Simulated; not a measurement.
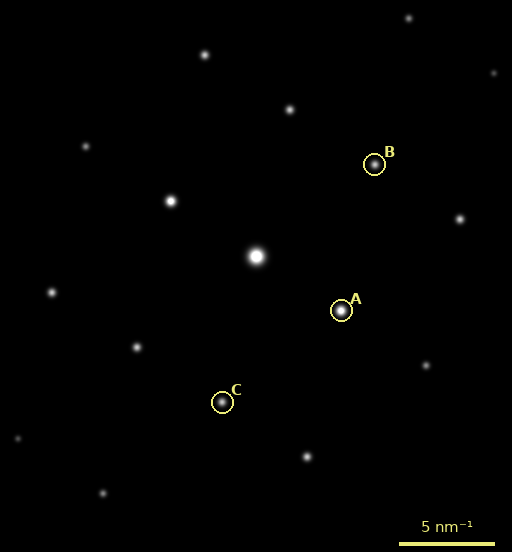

Kinematic zone-axis pattern, calculated for 120 keV electrons with B = 0.8 Å². The zone axis points towards the electron source and the pattern is seen from the source side.

Crystal: Be, space group P6_3/mmc (No. 194), a = 2.16 Å, c = 3.42 Å (hexagonal axes). Structure: the geometry relaxed (final pressure about 20 GPa) with DFT, PAW plane waves, r2scan.

```cif
data_structure
_symmetry_space_group_name_H-M 'P6_3/mmc'
_symmetry_Int_Tables_number 194
_cell_length_a 2.1640
_cell_length_b 2.1640
_cell_length_c 3.4246
_cell_angle_alpha 90.000
_cell_angle_beta 90.000
_cell_angle_gamma 120.000
_cell_volume 13.89
loop_
_atom_site_label
_atom_site_type_symbol
_atom_site_symmetry_multiplicity
_atom_site_Wyckoff_symbol
_atom_site_fract_x
_atom_site_fract_y
_atom_site_fract_z
_atom_site_occupancy
Be1 Be 2 d 0.33333 0.66667 0.75000 1
```

Spot A is indexed 0 -1 0 and spot B 1 -1 -2.

> Index the other marked spot.

C = A − B = -1 0 2 (d = 1.264 Å).

> Give [uvw].

The cross product of A and B is parallel to [201]; every spot obeys hu + kv + lw = 0.

> What are the spacings of A and B and the angle between them?

d(A) = 1.874 Å, d(B) = 1.264 Å, and the angle is 70.3°.

Run time: the run behind this (2 atoms in its input) took 92 s of wall time on 2 threads of Intel Xeon Platinum 8259CL (Skylake/Cascade Lake), with a peak memory of 0.39 GiB. The command was `dft run input.yaml --threads 2 --pin off --max-ram 2560MiB --backend cpu --events-out ev --progress --plain --runs-dir out`. The host was shared, and the program was a development build.
